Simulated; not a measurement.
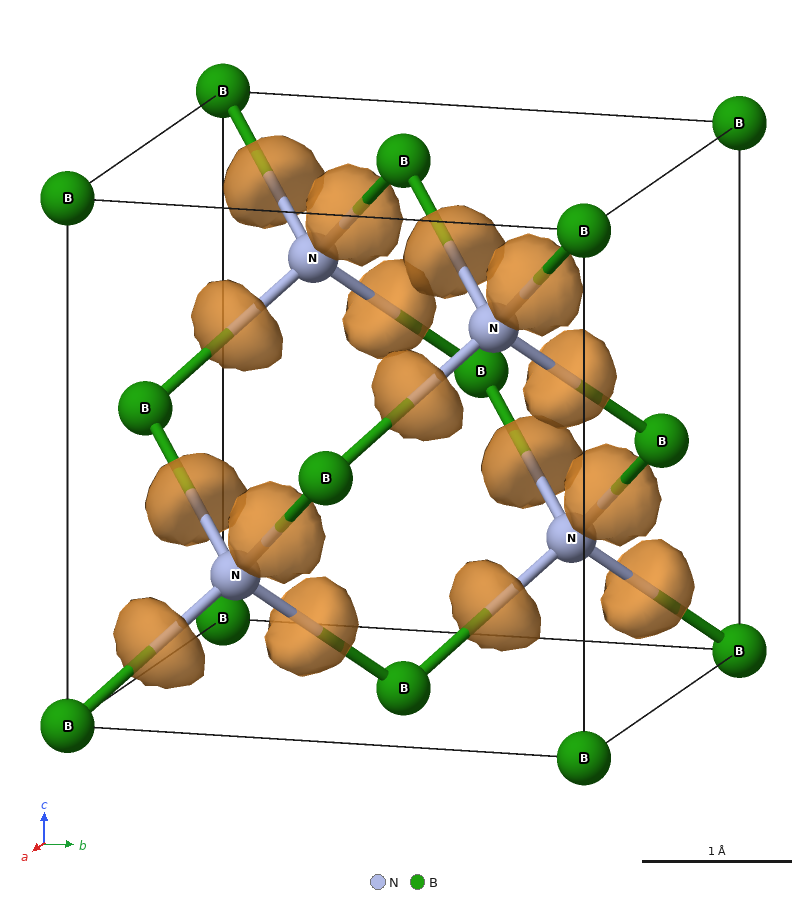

BN. Isosurface of the electron localisation function at 0.85 (orange), seen slightly off an axis. Core shells and regions of very low density are left out. Sticks mark near contacts.

Space group F-43m; a cell that goes back to a database of computed crystals (as listed there, or changed since), not necessarily the ambient phase.

Method: Kohn-Sham DFT of a periodic cell, PBE, built-in PAW.

Question: Identify the bonds, lone pairs and shells in this picture.

Answer: The surface consists of 16 regions between bonded B–N atoms (shared pairs), counted in one cell of 8 atoms. Any copies at cell faces, edges or corners count once. Along the contacts the grid gives the following. B–N (1.57 Å): the ELF peaks at about 0.95 between the atoms: a polar covalent bond.

Question: Does the calculation make it a metal, or give it a gap?

Answer: It is gapped, with a Kohn–Sham gap of 4.5 eV on the k-point mesh (the band edges may lie off the mesh, which would make the gap smaller).

Time and hardware: the PBE cell relaxation behind this (2 atoms in its input) took 2.8 s of wall time on 2 threads of Arm Neoverse V1, with a peak memory of 0.27 GiB. The host was shared with other jobs. The program was a development build.
